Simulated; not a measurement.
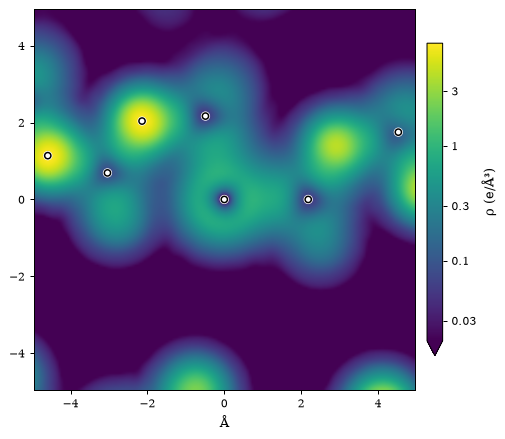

A point defect in SiO2, in a 48-site supercell (relaxed): valence pseudo-density, on a plane through the defect site (centre) and two of its neighbours; periodic copies of the defect may show near the edges. Circles mark nuclei.

Host space group Ima2; k mesh 1×2×1, Gaussian smearing of 0.05 eV; spin-polarised. The whole host distorts in the relaxation (its database cell isn't a minimum at this level), so more than the defect changes. Periodic copies of the defect are only 8.0 Å apart, so its states may overlap. The defect started at one place with small seeded moments; other sites and spin states weren't tried.

Computed with an electronic-structure code, DFT PBE, scalar-relativistic, plane waves, PAW.

Which defect is it: interstitial H, interstitial Li or P on an oxygen site?

Answer. P on an oxygen site: the site holds an atom whose density differs from that of its host twins. Counted by group (filled d shells left out), the cell holds 1 valence electron fewer than the perfect one, and a moment of 1.0 μB.

Run times: 6.2 min (neutral defect) and 8.9 s (perfect supercell), on 4 threads of Intel(R) Xeon(R) Processor @ 2.50GHz (Skylake/Cascade Lake), on a shared host.
